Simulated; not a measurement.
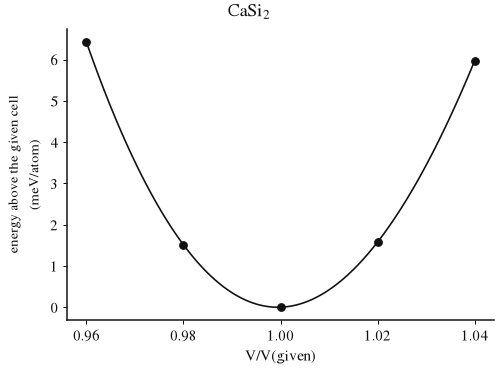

The plot gives the computed energy above the given cell against V/V(given) for CaSi₂, space group P-3m1 (No. 164).

Structure:
```
Ca Si
1.0
     3.89328    0.00000    0.00000
    -1.94664    3.37168    0.00000
     0.00000    0.00000    4.93293
Ca Si
1 2
Direct
  0.00000 0.00000 0.00000
  0.33333 0.66667 0.41410
  0.66667 0.33333 0.58590
```

Computed with an electronic-structure code: plane-wave density functional theory, PAW datasets, Gaussian smearing 0.05 eV: equation of state, the given cell scaled in volume with shape and atoms relaxed at each volume (as far as symmetry leaves them free); third-order Birch-Murnaghan fit. Level: PBE, no spin polarisation.

- PAW set: soft_2
- wave cutoff: 420 eV
- k mesh: 10×10×8
- symmetry use: detected

V(given) is 21.58 Å³/atom.

From this curve and the settings, what does the calculation give for the pressure at the same points?

The pressure falls from 2.495 GPa at V/V(given) 0.96 to −2.117 GPa at 1.04, and changes sign near 1.00.

| V/V(given) | pressure (GPa) |
| --- | --- |
| 0.96 | 2.495 |
| 0.98 | 1.176 |
| 1.00 | −0.029 |
| 1.02 | −1.123 |
| 1.04 | −2.117 |

Wall times with 3 atoms in the input, where recorded: PBE fixed-volume relaxation (4 runs), 5.4 to 5.8 s each; PBE single point, 12 s. They ran on 4 threads of Arm Neoverse V2. This isn't a like-for-like benchmark. The hosts were shared with other jobs. The program was a development build.
